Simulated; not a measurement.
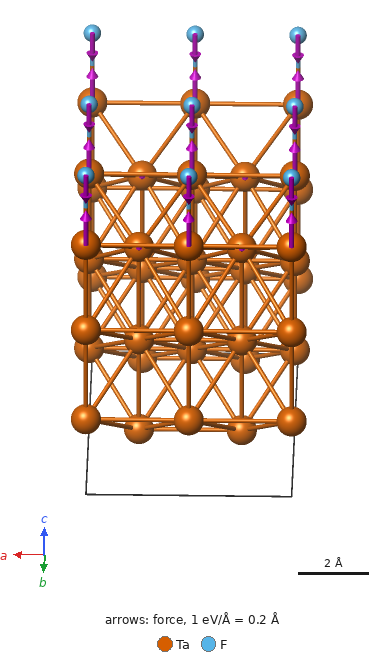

Starting geometry of a slab of composition Ta$_{6}$F (cut from the Fm-3m phase) with the computed forces as purple arrows. A ball-and-stick model of the 2 × 2 repeat of the cell, outlined in the plane, without the vacuum, seen from a free direction.

Case: F put at a top Ta site. The slab is the (1 1 0) face of Ta with F on it. 3 atoms are held fixed.

The calculation used DFT PBEsol, scalar-relativistic, plane waves, PAW. Set-up: plane-wave cutoff 420 eV; k-point mesh 10 × 7 × 1; occupations gaussian; smearing width 0.1 eV; no spin polarisation; dipole correction; atoms relaxed in a fixed cell; force threshold 0.03 eV/Å; at most 70 steps.

### What follows when this structure is relaxed?

It isn't relaxed: the largest force vector, on a Ta atom, is 5.71 eV/Å. The atoms end up moving mostly along the starting forces (cosine between the two patterns 0.96). Over 3 accepted moves (5 points after the start) the energy falls by 1.554 eV per cell of the calculation. The largest force component left free by the constraints goes from 5.7 to 0.016 eV/Å. The line search rejected the trial step at point 2 of the run, counted from 0. 1 step only repeated the SCF at the same geometry. The atom that moves furthest is a Ta atom (0.25 Å along the normal (+c)). By element the largest moves are Ta 0.25 Å, F 0.17 Å. The cell stays as it was. Among the contacts that change: F–Ta 2.280 → 1.853 Å, Ta–Ta 2.801 → 3.010 Å, Ta–Ta 2.833 → 2.939 Å, Ta–Ta 2.937 → 2.981 Å. The run took 83 s on 2 threads of AMD EPYC 7R43 64-Core Processor (Zen 3) (shared host), peak memory 0.75 GiB.

Limits of the set-up: the cell has an odd number of electrons but was run without spin polarisation; the periodic images lie only 3.0 Å apart, so the values are limited by the cell's size.
